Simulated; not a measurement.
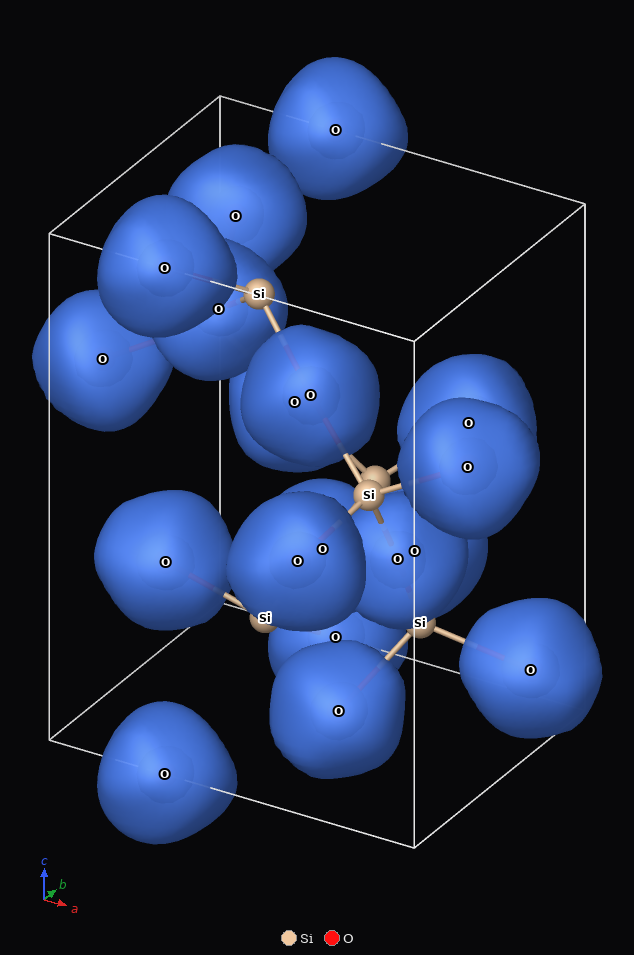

The picture shows: SiO₂. Isosurface of the electron localisation function at 0.7 (blue), seen slightly off an axis. Only the valence region is drawn (cores and ρ < 0.01 e/Å³ removed). Sticks mark near contacts.

Space group P6₅22; a cell that goes back to a database of computed crystals (as listed there, or changed since), not necessarily the ambient phase; computed pressure about 4 GPa in this cell.

All numbers below come from DFT, PBE, plane-wave PAW, default files, scalar-relativistic.

Core electrons are frozen (PAW), and the valence fields are smoothed inside the atomic spheres.

The calculation's input:

```
crystal:
  lattice:
    - [7.3005505184, 0.0, 0.0]
    - [-3.6502752592, 6.3224622106, 0.0]
    - [0.0, 0.0, 7.00512373]
  atoms:
    - { symbol: Si, position: [0.53385836, 0.76692918, 0.4166666667] }
    - { symbol: Si, position: [0.46614164, 0.23307082, 0.9166666667] }
    - { symbol: Si, position: [0.23307082, 0.46614164, 0.75] }
    - { symbol: Si, position: [0.76692918, 0.23307082, 0.5833333333] }
    - { symbol: Si, position: [0.76692918, 0.53385836, 0.25] }
    - { symbol: Si, position: [0.23307082, 0.76692918, 0.0833333333] }
    - { symbol: O, position: [0.61232604, 0.38767396, 0.0833333333] }
    - { symbol: O, position: [0.0, 0.68289712, 0.1666666667] }
    - { symbol: O, position: [0.77534792, 0.38767396, 0.4166666667] }
    - { symbol: O, position: [0.68289712, 0.68289712, 0.3333333333] }
    - { symbol: O, position: [0.31710288, 0.31710288, 0.8333333333] }
    - { symbol: O, position: [0.61232604, 0.22465208, 0.75] }
    - { symbol: O, position: [0.22465208, 0.61232604, 0.9166666667] }
    - { symbol: O, position: [0.31710288, 0.0, 0.0] }
    - { symbol: O, position: [0.0, 0.31710288, 0.6666666667] }
    - { symbol: O, position: [0.38767396, 0.77534792, 0.25] }
    - { symbol: O, position: [0.38767396, 0.61232604, 0.5833333333] }
    - { symbol: O, position: [0.68289712, 0.0, 0.5] }
kpoints:
  mp_grid: { grid: [4, 4, 3] }
scf:
  occupations: { method: fermi_dirac, width: 0.02 }
hamiltonian:
  xc: pbe
  pseudopotentials: { kind: paw }
output:
  forces: true
  stress: true
  populations: true
  efg: { quadrupole_moments_barn: { O: -0.02558 }, contact_densities: true }
  write_density: true
  write_potential: true
  elf: true
  volumetric_format: npy
```

Launched as:

```sh
dft run input.yaml --threads 1 --pin off --max-ram 2560MiB --backend cpu --events-out ev --progress --plain --runs-dir out
```

Below, planes, directions and counts refer to the conventional cell (a = 7.30 Å, b = 7.30 Å, c = 7.01 Å, α = 90.00°, β = 90.00°, γ = 120.00°).

### Where are the electrons localised?

The ELF exceeds this value in twelve regions on O in which the atom's valence shell and bonds are merged, counted in one cell of 18 atoms. Any copies at cell faces, edges or corners count once. Profiles from the grid: Si–O (1.60 Å): the ELF peaks at about 0.85 between the atoms (a shared but strongly polarised pair).

### Does the calculation make it a metal, or give it a gap?

It is gapped, with a Kohn–Sham gap of 5.7 eV on the k-point mesh (the band edges may lie off the mesh, which would make the gap smaller).

Timing: the run behind this (18 atoms in its input) needed 11 s of wall time on one thread of Intel Xeon 6975P-C (Granite Rapids). The host was shared, so the time is rough. The program was a development build.
